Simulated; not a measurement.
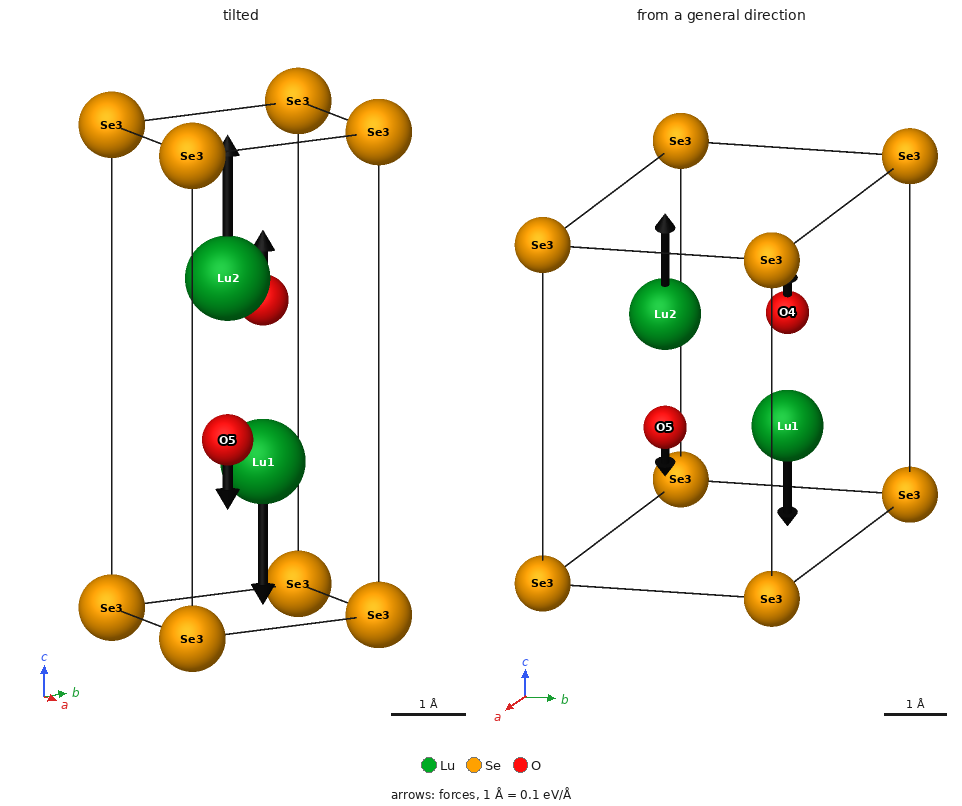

Crystal structure, spheres-only style, seen slightly off an axis and from a general direction. The edges of the simulation cell are marked. The arrows are the computed forces on the atoms.

System: Lu2SeO2. Method used: unnamed code, DFT, PBE, plane waves, PAW. It ran with 420 eV cutoff, k-grid 12×12×4, Fermi-Dirac smearing of 0.02 eV, no spin polarisation.

**Is this an equilibrium geometry?**

No. The atoms still feel forces of up to about 0.14 eV/Å, above a usual threshold of 0.01 to 0.03 eV/Å.

**Name the atom under the greatest force.**

Lu1 and Lu2, about 0.14 eV/Å.

Its origin is a structure listed in the Materials Project. The cell was then strained or its atoms displaced on purpose. It went into a calculation with the program.

The PBE single point behind this (5 atoms in its input) took 8.1 s of wall time on 4 threads of Arm Neoverse V1, with a peak memory of 0.51 GiB. The host was shared with other jobs. The program was a development build.
